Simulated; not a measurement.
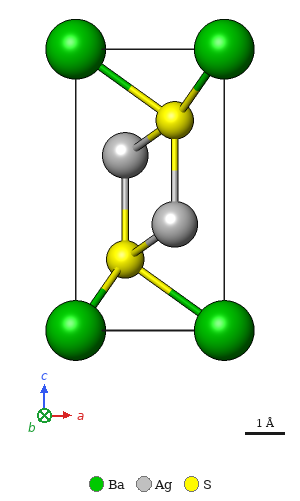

Starting frame of a dynamics run of a 5-atom cell of BaAg2S2 (set up in P-3m1). A ball-and-stick model of the simulation cell, seen along the b axis. Bonds to atoms that aren't drawn are left out.

Level of theory: DFT, PAW plane waves, PBE.

The input:
```yaml
crystal:
  lattice:
    - [4.40040122, 7.0e-07, 0.0]
    - [-2.2002, 3.81085959, 0.0]
    - [0.0, 0.0, 7.217619]
  atoms:
    - { symbol: Ba, position: [0.0, 0.0, 0.0] }
    - { symbol: Ag, position: [0.3333, 0.6667, 0.6225] }
    - { symbol: Ag, position: [0.6667, 0.3333, 0.3775] }
    - { symbol: S, position: [0.3333, 0.6667, 0.2529] }
    - { symbol: S, position: [0.6667, 0.3333, 0.7471] }
kpoints:
  mp_grid: { grid: [4, 4, 2] }
magnetization:
  spin_polarized: false
scf:
  occupations: { method: tetrahedron_uncorrected }
hamiltonian:
  pseudopotentials: { kind: paw }
  xc: pbe
basis:
  ecutwfc: 420
  xc_grid: 3
md:
  timestep: 2.0
  n_steps: 30
  ensemble: nvt_langevin
  temperature: 600.0
  initial_velocities: maxwell_boltzmann
  seed: 749420
```

Command:
```bash
dft run input.yaml --threads 2 --pin off --max-ram 2560MiB --backend cpu --events-out ev --progress --plain --runs-dir out
```

### Predict how the run goes.

The mean temperature in the second half is 445 K (standard deviation 124 K). The potential energy is still drifting at the end, so the run hasn't reached equilibrium. The potential energy in the second half lies on average 37.8 meV per atom above the first frame. In the second half of the run the atoms are, in the root-mean-square, this far from where they began (common drift taken out): S 0.24 Å, Ag 0.16 Å, Ba 0.08 Å. The run lasts only 60 fs, too short to tell vibration from diffusion.

Along the run (each row but the first and the last is the mean over the interval that it begins):

```
time (fs)  potential energy (meV/atom)  T (K)
      0.0                          0.0    480
      6.0                          2.2    485
     12.0                          6.5    453
     18.0                         12.8    464
     24.0                         20.1    451
     30.0                         27.7    397
     36.0                         35.0    304
     42.0                         40.6    382
     48.0                         43.6    460
     54.0                         41.5    602
     60.0                         38.8    684
```

The paths of the atoms, magnified 2 times:

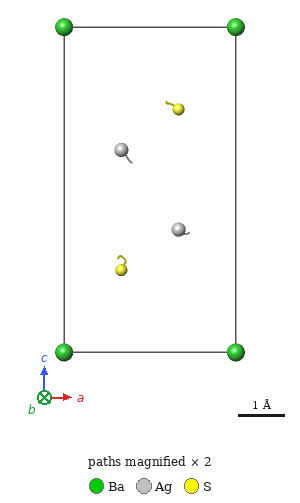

The run behind this (5 atoms in its input) took 90 s (wall time) on 2 threads of Arm Neoverse V2, with a peak memory of 0.46 GiB. The host was shared with other jobs. The program was a development build.
